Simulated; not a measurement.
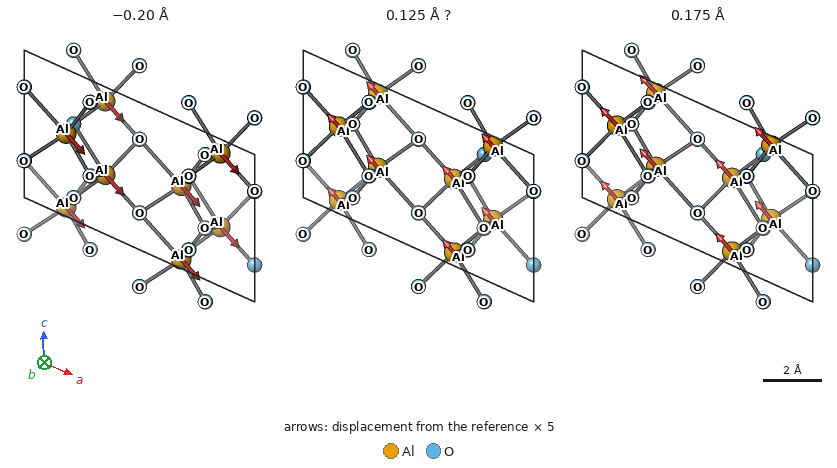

Energy scan for a crystal of Al$_{2}$O$_{3}$ (C2/c), in which the whole Al sublattice is shifted rigidly, towards the nearest copy of atom 9 (O) at 1.987 Å, all else fixed. A ball-and-stick model of the conventional cell (2 times the calculation's cell), seen along the b axis. Red arrows: displacements from the reference. Lengths and directions refer to the drawn axes.

Theory: DFT r2SCAN, scalar-relativistic, plane waves, PAW. (plane-wave cutoff 500 eV; k-point mesh 6 × 6 × 6; occupations gaussian; smearing width 0.05 eV; no spin polarisation). Energies (free energies at the smearing named) are counted from the relaxed crystal.

```
displacement (Å)  E − E(ref) (meV/cell)
          −0.200                    857
          −0.100                    192
           0.000                      0
           0.050                     47
           0.125                      ?
           0.150                    453
           0.175                    635
```

One row is withheld. What is its energy?

Answer. A straight line between the two neighbours gives 352 meV/cell. A cubic through the four nearest rows (0.000, 0.050, 0.150, 0.175) gives, with Lagrange weights, (−0.0714)(0) + (0.2500)(47) + (1.2500)(453) + (−0.4286)(635) = 306 meV/cell. The calculation gives 307 meV/cell, so the cubic is 1 meV/cell too low and the straight line 45 meV/cell too high, as the curve bends upwards here.

The whole profile:

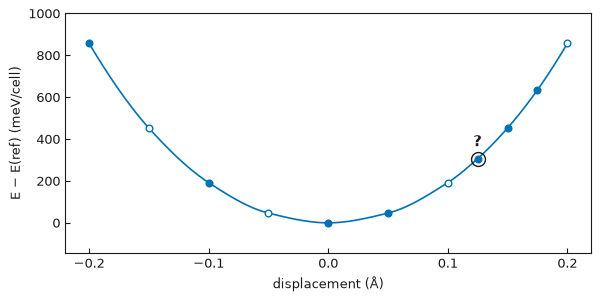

Timing: 7 of the runs behind this (r2SCAN single point; inputs of 10 atoms) took 20 to 49 s of wall time each (median 40 s), on 2 threads of Intel Xeon Platinum 8488C (Sapphire Rapids). Launch command: `dft run input.yaml --threads 2 --pin off --max-ram 5120MiB --backend cpu --events-out ev --progress --plain --runs-dir out`. The hosts were shared with other jobs. The program was a development build.
